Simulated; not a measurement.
# ScAs: testing the settings of Wannier runs

Which of these Wannier inputs for ScAs end well? Each is run as it stands.

Method: plane waves, PAW; the settings change from run to run, as each input shows.

## 1. The starting structure

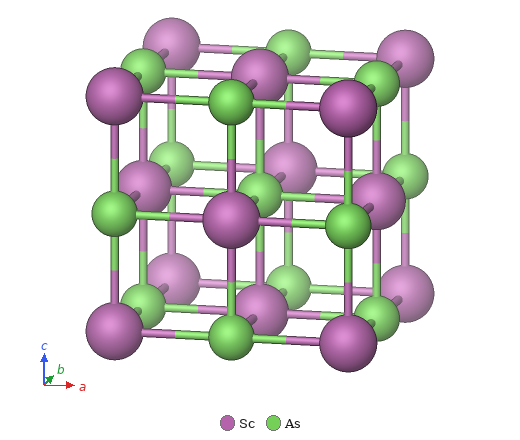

Start, viewed slightly off an axis; scandium pink, arsenic green. Atoms on the faces are drawn again on the opposite ones. The cell drawn here is the conventional one, which holds 4 of the cells typed in the input.

Coordinates:

```xyz
2
Lattice="0.0000 2.7371 2.7371 2.7371 0.0000 2.7371 2.7371 2.7371 0.0000" Properties=species:S:1:pos:R:3 pbc="T T T"
Sc    0.0000    0.0000    0.0000
As    2.7371    2.7371    2.7371
```

Cell and atoms come from an earlier r2SCAN relaxation.

## 2. Input 1

File input.yaml:

```yaml
crystal:
  lattice:
    - [0.0, 2.7371058965, 2.7371058965]
    - [2.7371058965, 0.0, 2.7371058965]
    - [2.7371058965, 2.7371058965, 0.0]
  atoms:
    - { symbol: Sc, position: [0.0, 0.0, 0.0] }
    - { symbol: As, position: [0.5, 0.5, 0.5] }
kpoints:
  mp_grid: { grid: [6, 6, 6] }
  band_path:
    path:
      - [[0.0, 0.0, 0.0], [0.5, 4.83639720714e-17, 0.5], [0.625, 0.25, 0.625]]
      - [[0.375, 0.375, 0.75], [0.0, 0.0, 0.0], [0.5, 0.5, 0.5], [0.5, 0.25, 0.75], [0.5, 4.83639720714e-17, 0.5]]
    npoints: 10
hamiltonian:
  xc: pbe
scf:
  occupations: { method: fermi_dirac, width: 0.02 }
  n_extra_bands: 8
output:
  forces: false
  stress: false
  eigenvalues: true
  wannier:
    kmesh: [6, 6, 6]
    projections:
      - { species: As, l: s, shell: 4 }
      - { species: As, l: p, shell: 4 }
      - { species: Sc, l: s, shell: 4 }
      - { species: Sc, l: p, shell: 4 }
    minimise: true
    write_hr: true
    conv_tol: 1.0e-08
    max_iter: 3000
    disentanglement: { window: [-14.07, 27.93], frozen_window: [3.93, 13.43] }
```

Run with:

```
$ dft run input.yaml --threads 4 --pin off --max-ram 3686MiB --backend cpu --events-out ev --progress --plain --runs-dir out
```

The log of the run:

```text
Warning: RAYON_NUM_THREADS=4 ignored (pool sized by the plan → 4); use --threads N
Sc: the file doesn't list 4p, so it is added from the neutral free atom; the dataset's partial waves leave at most 5.5e-4 of an orbital's norm unspanned inside its sphere
scf.n_extra_bands = 8 over 13 filled bands (N_el = 26.0): the run solves 21 bands
Engine: dft, aarch64-unknown-linux-gnu
Pseudopotentials: kind: paw
Pseudopotential: Sc, paw, valence charge 11, recommended cutoff 420 eV (normal), Sc.paw
Pseudopotential: As, paw, valence charge 15, recommended cutoff 420 eV (normal), As.paw
Functional definition: PBE
  parameter kappa = 0.804
  parameter beta = 0.06672455060314922
  exchange = pbe_x(kappa = kappa, mu = beta*pi^2/3)
  correlation = pbe_c(beta = beta)
Crystal: 2 atoms, lattice volume = 41.011 Å³
Basis set: ecut = 420 eV, 821 PW (Γ)
Bands: 21, of which v1, the nominal top of the filled ones, is band 13 counted from 1 (12 counted from 0)
Symmetry: 48 space group operations
Space group: Fm-3m (ITA 225), of the structure as read, at distance tolerance 3.4e-5 Å
k-points: 16 of 216
Non-local potential: Sc, projectors of the file, l = 0: 3, l = 1: 2, l = 2: 3, l = 3: 1
Non-local potential: As, projectors of the file, l = 0: 2, l = 1: 2, l = 2: 3, l = 3: 1
PAW form: soft (Blöchl's): semilocal exchange-correlation on the pseudo side does not see the compensation charge
PAW one-centre angular grid: Sc, 590 points (default); XC on 64 Gauss nodes
PAW one-centre angular grid: As, 590 points (default); XC on 64 Gauss nodes
Initial density: superposition of atomic densities (neutral atoms: chi_scale 0, normalization atom), corrected by the library's trained network
Initial wavefunctions: pseudopotential atomic-orbital guess
Functional: x = pbe(κ = 0.804, μ = 0.2195149727645171), c = pbe(β = 0.06672455060314922)
SCF iter   1: F=—  HF=-6994.701898 eV  |F-HF|=—  |Δ(HF+E_count)|=         —  Δρ=1.27e-3  dr2=1.02e-3  ethr=1.77e-3  ⟨swp⟩=5.8  Hψ=1394  notcnv=0
preconditioner: auto → none  [insulator: Δε(μ)=0.087 eV  Ē_g=9.168 eV  σ=0.020 eV  W_gap=0.78  n_scr=14 (ndim 8)  ℏωp=16.4 eV  f_vac=0.000  D(μ)=0.72/eV (n_scr^D=0)  ε∞_Penn≈4.2]
SCF iter   2: F=—  HF=-6994.701371 eV  |F-HF|=—  |Δ(HF+E_count)|=   5.27e-4  Δρ=5.98e-4  dr2=1.73e-4  ethr=3.92e-6  ⟨swp⟩=2.1  Hψ=565  notcnv=0  defer=27
SCF iter   3: F=—  HF=-6994.701379 eV  |F-HF|=—  |Δ(HF+E_count)|=   7.64e-6  Δρ=1.75e-4  dr2=1.95e-5  ethr=6.64e-7  ⟨swp⟩=2.3  Hψ=485  notcnv=0  defer=27
SCF iter   4: F=—  HF=-6994.701374 eV  |F-HF|=—  |Δ(HF+E_count)|=   5.07e-6  Δρ=3.56e-5  dr2=7.34e-7  ethr=7.50e-8  ⟨swp⟩=2.1  Hψ=480  notcnv=0  defer=27
iter 5 did not close the SCF: its close was put off for the readings that it lacked (scf_convergence_deferred on its scf_iter line)
SCF iter   5: F=-6994.701374 eV  HF=-6994.701374 eV  |F-HF|=1.52e-8  |Δ(HF+E_count)|=   4.62e-8  Δρ=7.48e-6  dr2=1.83e-8  ethr=2.82e-9  ⟨swp⟩=2.8  Hψ=462  notcnv=0  defer=27
SCF iter   6: F=-6994.701374 eV  HF=-6994.701374 eV  |F-HF|=1.71e-10  |Δ(HF+E_count)|=   1.97e-8  Δρ=6.10e-7  dr2=9.27e-11  ethr=7.02e-11  ⟨swp⟩=4.0  Hψ=1127  notcnv=0
SCF 1 converged in 6 iterations: F = -6994.701374 eV  dr2 = 9.27e-11
NSCF: frozen V_eff on 62 k-points
NSCF: frozen V_eff on 19 k-points
the Wannier pass solved 19 of the 216 points of its mesh, and has the states at the others by symmetry: states obtained by the crystal's operations at points that were solved too leave a residual of 3.13e-13 eV (read by the count's bands and the next), within 4.17e-6 eV
NSCF: frozen V_eff on 19 k-points
the Wannier pass solved 19 of the 216 points of its mesh, and has the states at the others by symmetry: states obtained by the crystal's operations at points that were solved too leave a residual of 2.96e-13 eV (read by the count's bands and the next), within 4.17e-6 eV
NSCF: frozen V_eff on 19 k-points
the Wannier pass solved 19 of the 216 points of its mesh, and has the states at the others by symmetry: states obtained by the crystal's operations at points that were solved too leave a residual of 3.70e-13 eV (read by the count's bands and the next), within 4.17e-6 eV
SCF converged after 6 iterations
Free energy (F): -6994.701374 eV
Harris-Foulkes:  -6994.701374 eV  (|F-HF|=1.71e-10)
Internal energy: -6994.700176 eV  (E = F + TS)
E sigma→0 (E₀):  -6994.700775 eV
Entropy (-TS):   -0.001198 eV (-0.599 meV/atom)
Fermi energy:    10.768343 eV
--- Per-component energies (eV) ---
  E_band       = -362.960514
  E_kinetic    = 366.601274
  E_local      = -2427.856118  (includes V_loc(G=0)·N_el)
  E_nonlocal   = -589.273487
  E_hartree    = 1191.108855
  E_xc         = -185.546640
  E_vxc        = -211.127629  (∫ρ·V_xc dr)
  E_paw        = -2790.339352  (= ΣΔE_a)
  E_vpaw       = 116.477618  (= ΣTr[D̂ρ^β])
  E_aug_tail   = 0.000018  (compensation charges beyond the density's cutoff)
  E_ewald      = -2559.394725
  E_smearing   = -0.001198  (= −TS)
  E_closure    = -0.000000  (closes the sum)
  Σ components = -6994.701374   (vs F -6994.701374, Δ=0.00e0)
--- Band table (eV; the first three rows and the last of 16) ---
  k-point 0: bands = ["-38.5917", "-23.5981", "-23.5981", "-23.5820", "-23.5820", "-23.5820", "-17.1881", "-17.1881", "-17.1881", "-0.6038", "11.9289", "11.9289", "11.9289", "12.0034", "12.0034", "12.0034", "12.4187", "12.4187", "15.9405", "20.0170", "22.3659"]
  k-point 1: bands = ["-38.5899", "-23.5987", "-23.5987", "-23.5819", "-23.5816", "-23.5816", "-17.2114", "-17.1887", "-17.1887", "-0.2830", "9.6627", "10.4852", "10.4852", "12.3530", "12.3530", "12.7043", "14.1434", "14.1434", "17.3336", "19.7684", "21.6568"]
  k-point 2: bands = ["-38.5862", "-23.6001", "-23.6001", "-23.5817", "-23.5808", "-23.5808", "-17.2574", "-17.1900", "-17.1900", "0.5104", "7.2759", "9.4389", "9.4389", "13.0425", "13.0425", "13.2103", "16.0196", "16.0196", "16.4860", "19.6303", "19.6303"]
  k-point 15: bands = ["-38.5823", "-23.5986", "-23.5970", "-23.5820", "-23.5801", "-23.5791", "-17.2533", "-17.2304", "-17.2178", "1.0726", "7.6191", "8.5756", "8.8777", "12.3742", "13.6698", "13.6876", "13.9056", "14.3194", "17.7263", "19.8314", "21.2216"]
Error: a combination of the trial orbitals is all but absent from the optimal subspace at ik = 0: its weight there is 1.8e-15 of the largest combination's or less, which the computation cannot tell from zero, so that the projections give no starting gauge (the trial orbitals are those of output.wannier.projections, and ik = 0 is k-point 1 of the .win and .amn files); move output.wannier.disentanglement.frozen_window, whose bands are always kept in the subspace
```

Run time: 8.6 s. Hardware: 4 threads of Arm Neoverse N1, shared host; peak memory 0.47 GiB.

**Diagnosis.** It ended in an error. Some combination of the trial orbitals has almost no weight, at one k point, in the states chosen from the window. To mend it, choose trial orbitals that match the bands, or move the windows as the message advises.

## 3. Input 2

input.yaml: that of step 2 with these lines changed.

```diff
@@ -19,3 +19,3 @@
   occupations: { method: fermi_dirac, width: 0.02 }
-  n_extra_bands: 8
+  n_extra_bands: 7
 output:
@@ -26,7 +26,3 @@
     kmesh: [6, 6, 6]
-    projections:
-      - { species: As, l: s, shell: 4 }
-      - { species: As, l: p, shell: 4 }
-      - { species: Sc, l: s, shell: 4 }
-      - { species: Sc, l: p, shell: 4 }
+    projections: [{ species: Sc, l: f }]
     minimise: true
@@ -34,3 +30,3 @@
     conv_tol: 1.0e-08
-    max_iter: 3000
+    max_iter: 1000
     disentanglement: { window: [-14.07, 27.93], frozen_window: [3.93, 13.43] }
```

Run with:

```
$ dft run input.yaml --threads 4 --pin off --max-ram 3686MiB --backend cpu --events-out ev --progress --plain --runs-dir out
```

The log of the run:

```text
Error: inconsistent input (output.wannier.projections): the file of Sc doesn't list 4f, and it can't be added: PBE doesn't bind the shell 4f of the free atom, whose level lies at +1.03 eV. Type an atom or ion with it (hamiltonian.pseudopotentials.projection_atoms), take another file or name another shell
```

It took 0.1 s on 4 threads of Arm Neoverse N1, shared host; peak memory 0.082 GiB.

Diagnosis: Refused before any calculation. F orbitals are asked of an element that binds none here. To mend it, project on valence shells.

## 4. How the runs ended

| input | settings | ended | fault | time |
| --- | --- | --- | --- | --- |
| 1 | PBE, 8 functions, 6×6×6, window -14.07 to 27.93 eV, frozen 3.93 to 13.43 eV | stopped by an error | some combination of the trial orbitals has almost no weight, at one k point, in the states chosen from the window | 8.6 s |
| 2 | PBE, 7 functions, 6×6×6, window -14.07 to 27.93 eV, frozen 3.93 to 13.43 eV | refused | f orbitals are asked of an element that binds none here | 0.1 s |

In words: 1 stopped by an error, 1 refused. No run passed without a fault or warning, so no result is quoted.
